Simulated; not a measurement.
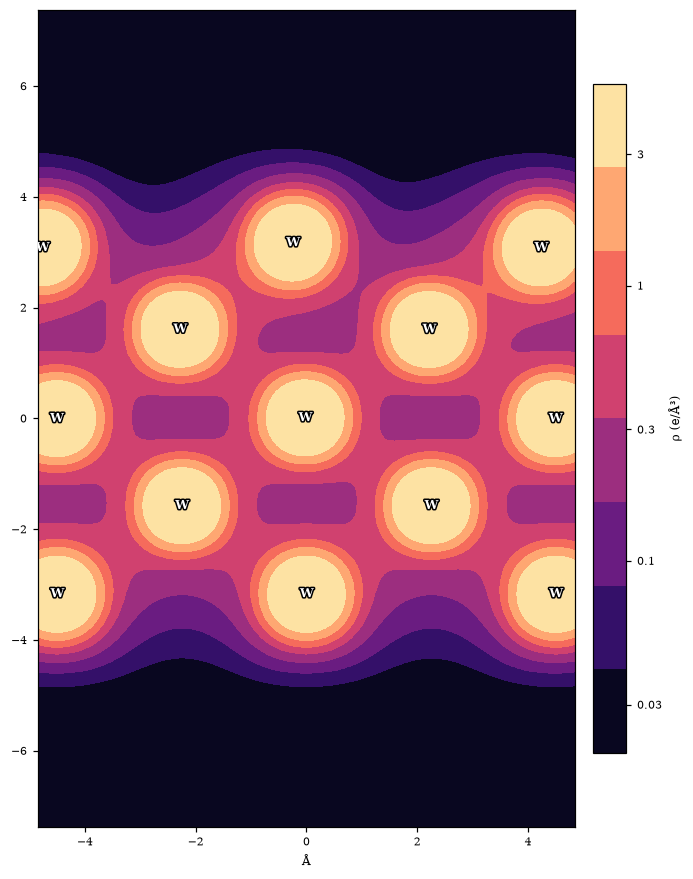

Figure 1: W (slab). Valence electron density on the (110) plane of the calculation cell, a cut from vacuum to vacuum.

Not relaxed (largest force component 1.5 eV/Å).

Computed with DFT PBE, scalar-relativistic, plane waves, PAW.

What does the map show?

Answer. The plane passes through W nuclei.
W–W (2.50 Å): ρ is about 0.67 e/Å³ halfway.
W–W (2.57 Å): ρ is about 0.59 e/Å³ halfway.
W–W (2.74 Å): the density is about 0.42 e/Å³ at the midpoint.
W–W (2.76 Å): ρ is about 0.43 e/Å³ halfway.
W–W (2.89 Å): ρ is about 0.33 e/Å³ halfway.
The density dies away to nearly zero in the vacuum.

Does the calculation make it a metal, or give it a gap?

Answer. It has no gap at the Fermi level in this calculation.

Cost: the PBE single point behind this (20 atoms in its input) took 14 s on 4 threads of Intel Xeon 6975P-C (Granite Rapids), with a peak memory of 3.2 GiB. The host was shared with other jobs. The program was a development build.
